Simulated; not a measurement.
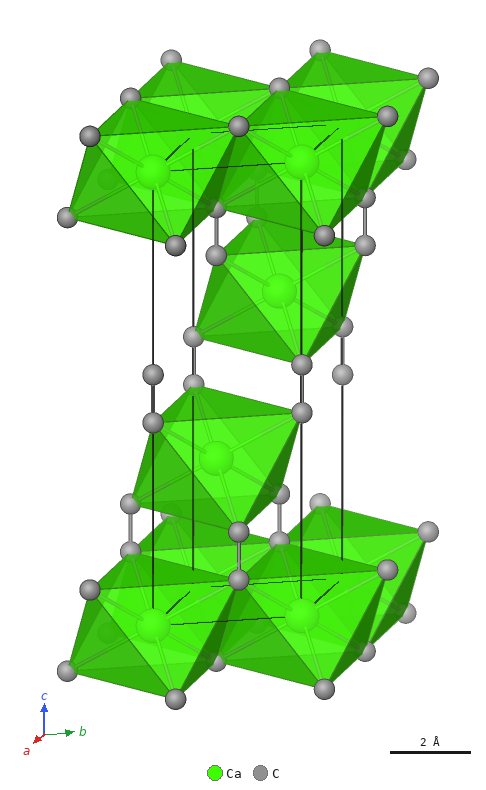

Crystal structure, polyhedral style, seen slightly off an axis. The wireframe shows the conventional unit cell. Some neighbours outside the box are added.

CaC$_{2}$, space group R-3m (No. 166), a = 3.862 Å, b = 3.862 Å, c = 11.783 Å, α = 90.00°, β = 90.00°, γ = 120.00°. Starting structure: a structure listed in the Materials Project. Earlier steps of the study may have refined or changed the cell and positions. It was run through an electronic-structure code as a DFT input.

This one geometry was computed with an electronic-structure code (DFT, plane waves, PAW) at six levels of theory: HSE06, r2SCANh, r2SCAN0, LDA, r2SCAN and PBE0. It was relaxed beforehand with r2SCAN.

Which level gives the highest pressure at this volume, and what does that say about its equilibrium volume?

Answer. Highest: HSE06 (-0.2 GPa), r2SCANh (-0.4 GPa), r2SCAN (0.0 GPa) and PBE0 (-0.3 GPa), which points to the largest equilibrium volume. Lowest, with the smallest volume: LDA (-3.6 GPa). Levels within 0.5 GPa of each other can't be told apart.

How does the band gap change with the level of theory?

Answer. LDA: a gap of 2.54 eV, indirect; r2SCAN: a gap of 3.10 eV, indirect; r2SCANh: a gap of 3.89 eV, indirect; HSE06: a gap of 4.07 eV, indirect; PBE0: a gap of 4.82 eV, indirect; r2SCAN0: a gap of 5.08 eV, indirect.

Collect the results in a table.

Answer.
| level | cutoff (eV) | k-mesh of the run's cell | gap (eV) | pressure (GPa) |
| --- | --- | --- | --- | --- |
| HSE06 | 420 | 6×6×6 | 4.07 | -0.2 |
| r2SCANh | 500 | 6×6×6 | 3.89 | -0.4 |
| r2SCAN0 | 500 | 6×6×6 | 5.08 | -1.0 |
| LDA | 420 | 8×8×8 | 2.54 | -3.6 |
| r2SCAN | 500 | 8×8×8 | 3.10 | 0.0 |
| PBE0 | 420 | 6×6×6 | 4.82 | -0.3 |

Gaps are taken on the k-mesh, the band path or extra points of each run.

Wall times with 3 atoms in the input: LDA single point, 2.8 s; r2SCAN single point, 7.7 s; PBE0 single point, 2.3 min; HSE06 single point, 2.3 min; r2SCANh single point, 2.9 min; r2SCAN0 single point, 2.9 min. They ran on 2 threads of Arm Neoverse N1. Launch command: `dft run input.yaml --threads 2 --pin off --max-ram 2211MiB --backend cpu --events-out ev --progress --plain --runs-dir out`. The times give a sense of scale, and aren't a controlled comparison. The hosts were shared, and the program was a development build.
